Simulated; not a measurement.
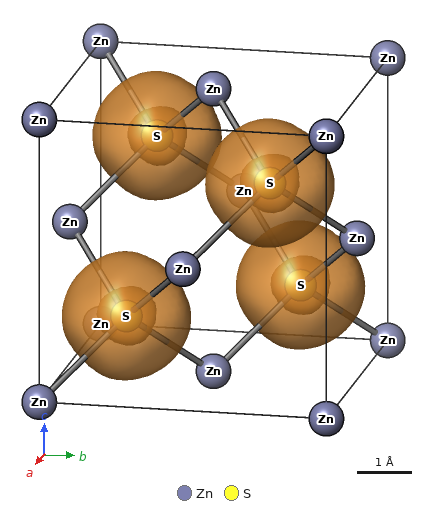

Figure. ZnS. Isosurface of the ELF at 0.7 (orange), seen at an oblique angle. Only the valence region is drawn (cores and ρ < 0.01 e/Å³ removed). Sticks mark near contacts.

Space group F-43m; a cell that goes back to a database of computed crystals (as listed there, or changed since), not necessarily the ambient phase.

Level of theory: DFT PBE, scalar-relativistic, plane waves, PAW.

```
CELL_PARAMETERS angstrom
5.44400 0.00000 0.00000
0.00000 0.00000 -5.44400
0.00000 5.44400 0.00000
ATOMIC_POSITIONS crystal
Zn 0.50000 0.50000 0.00000
Zn 0.00000 0.50000 0.50000
Zn 0.00000 0.00000 0.00000
Zn 0.50000 0.00000 0.50000
S 0.25000 0.75000 0.25000
S 0.75000 0.75000 0.75000
S 0.75000 0.25000 0.25000
S 0.25000 0.25000 0.75000
```

**What do the ELF domains correspond to?**

At this value the surface marks out four regions wrapped around S (the valence shell of each), counted in one cell of 8 atoms. Regions shared between cells count once.

Values along some short contacts:
Zn–S (2.36 Å): the ELF peaks at about 0.90 in the valence shell of S, 0.8 Å from its nucleus, and is about 0.55 at the midpoint.

**Does the calculation give a band gap?**

It is gapped, with a Kohn–Sham gap of 2.0 eV at the computed k-points, an upper bound to the gap of this method.

Time and hardware: a run of the PBE cell relaxation behind this (2 atoms in its input) took 4 s of wall time on one thread of AMD EPYC 9R45 (Zen 5), with a peak memory of 0.36 GiB. Command: `dft run input.yaml --threads 1 --pin off --max-ram 2560MiB --backend cpu --events-out ev --progress --plain --runs-dir out`. The host was shared, and the program was a development build.
